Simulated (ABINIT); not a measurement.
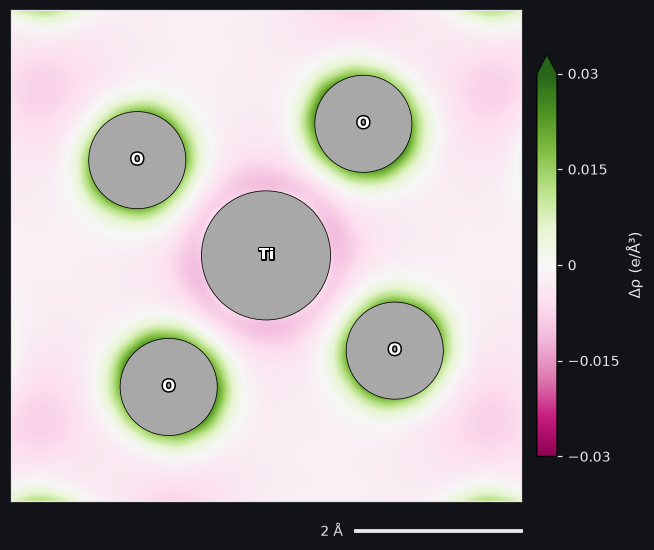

TiO$_{2}$. Difference of the valence pseudo-densities of two functionals at the same geometry, on the (111) plane of the calculation cell: one of LDA and PBE less the other.

Both computed with ABINIT (plane waves, PAW), on the same k-point mesh. Grey discs cover the atomic cores.

**Which was subtracted from which, and what does the map show?**

It is PBE less LDA. Against LDA, PBE gives less density around Ti (−0.006 e/Å³ on average at 1.1 Å from the nucleus), more density around O (+0.008 e/Å³ on average at 0.7 Å from the nucleus) and a change of −0.006 e/Å³ at the midpoint of Ti–O.

Time and hardware: of two timed runs behind this (inputs of 6 atoms), the shorter needed 3.5 min of wall time and the longer 3.7 min, on one thread of Arm Neoverse V2. The hosts were shared with other jobs, which can slow a run.
